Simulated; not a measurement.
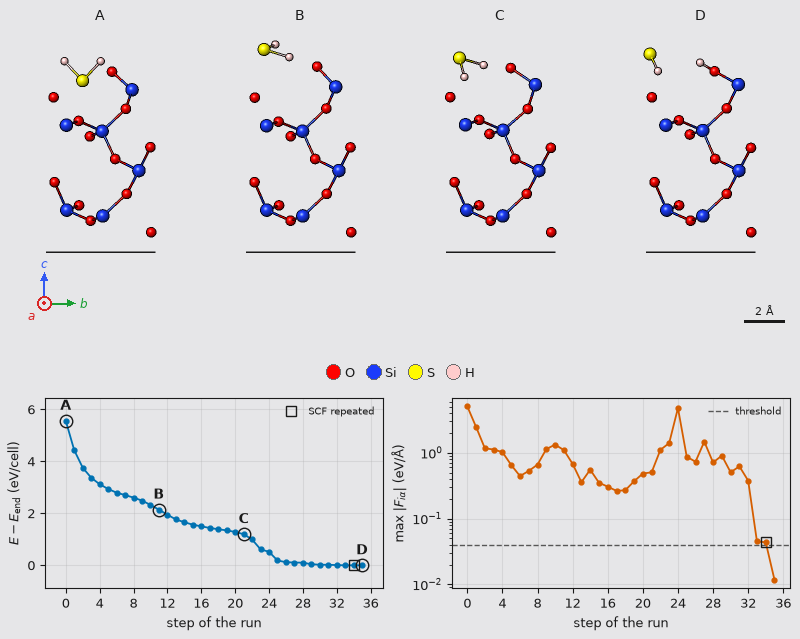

Frames of a constrained relaxation of a slab of composition Si₆H₂SO₁₂ (cut from the P3_221 phase), marked on the history of the run. The picture is a ball-and-stick view of the cell of the calculation, outlined in the plane, without the vacuum (origin shifted), seen along the a axis.

Case: 1 H2S a cell, donor, over a hollow Si-O-O site. The slab is the (1 0 0) face of SiO2 with H2S on it. 9 atoms are held fixed.

Theory: DFT PBE+D3(BJ), scalar-relativistic, plane waves, PAW. Set-up: plane-wave cutoff 420 eV; k-point mesh 3 × 3 × 1; occupations gaussian; smearing width 0.05 eV; no spin polarisation; dipole correction; atoms relaxed in a fixed cell; force threshold 0.04 eV/Å; at most 100 steps.

Q: Describe the path.

A: The largest move is that of an H atom, 2.39 Å at 78° to the normal (−c side). By element the largest moves are H 2.39 Å, S 2.15 Å, Si 0.63 Å, O 0.30 Å. The lattice vectors keep their values. Near-neighbour distances that change, for instance: S–Si 2.780 → 4.808 Å, S–Si 2.724 → 4.655 Å, H–O 2.822 → 0.974 Å, H–S 1.407 → 2.973 Å. New near contacts form: H–O (2.82 → 0.97 Å), S–Si (3.20 → 2.13 Å). Near contacts open: H–S (1.41 → 2.97 Å). Bond angles that change, for instance: O–Si–O 127.2° → 106.4°, O–Si–O 125.6° → 111.3°, Si–O–Si 126.4° → 139.4°. After 34 accepted moves (35 points after the start) the energy has fallen by 5.562 eV per cell of the calculation. Largest force component left free by the constraints: 5.1 eV/Å at the start, 0.012 eV/Å at the end. 1 step only repeated the SCF at the same geometry. The run may lie on a higher electronic state than the lowest, so the end point isn't shown to be the ground-state structure. From step 0 to 11: the S atom moves most (1.90 Å), energy −3.418 eV per cell of the calculation. From step 11 to 21: an H atom moves most (1.61 Å), energy −0.944 eV per cell of the calculation. From step 21 to 35: an H atom moves most (1.04 Å), energy −1.199 eV per cell of the calculation.

| step | E − E(0), meV/atom | largest force component, eV/Å | note |
| --- | --- | --- | --- |
| 0 | 0.00 | 5.0573 |  |
| 1 | -53.81 | 2.4617 |  |
| 2 | -85.82 | 1.1688 |  |
| 3 | -104.21 | 1.1197 |  |
| 4 | -116.13 | 1.0222 |  |
| 5 | -124.79 | 0.6517 |  |
| 6 | -131.65 | 0.4428 |  |
| 7 | -135.96 | 0.5289 |  |
| 8 | -140.69 | 0.6607 |  |
| 9 | -146.14 | 1.1364 |  |
| 10 | -154.00 | 1.3283 |  |
| 11 | -162.77 | 1.0981 |  |
| 13 | -180.72 | 0.3574 |  |
| 14 | -185.75 | 0.5532 |  |
| 15 | -190.32 | 0.3505 |  |
| 17 | -196.31 | 0.2636 |  |
| 18 | -198.58 | 0.2692 |  |
| 19 | -200.79 | 0.3687 |  |
| 21 | -207.74 | 0.5046 |  |
| 22 | -217.43 | 1.1061 |  |
| 23 | -235.47 | 1.4031 |  |
| 24 | -240.05 | 4.7715 |  |
| 26 | -259.05 | 0.7307 |  |
| 27 | -259.67 | 1.4752 |  |
| 28 | -259.93 | 0.7114 |  |
| 30 | -263.69 | 0.5053 |  |
| 31 | -263.81 | 0.6207 |  |
| 32 | -264.33 | 0.3770 |  |
| 34 | -264.81 | 0.0436 | same geometry, SCF repeated |
| 35 | -264.84 | 0.0117 |  |

Limits of the set-up: the periodic images lie only 4.9 Å apart, so the values are limited by the cell's size.

Run time: the PBE+D3(BJ) relaxation behind this (21 atoms in its input) needed 14 min (wall time) on 2 threads of Arm Neoverse V1, with a peak memory of 1 GiB. Command: `dft run input.yaml --threads 2 --pin off --max-ram 5120MiB --backend cpu --events-out ev --progress --plain --runs-dir out`. The host was shared with other jobs. The program was a development build.
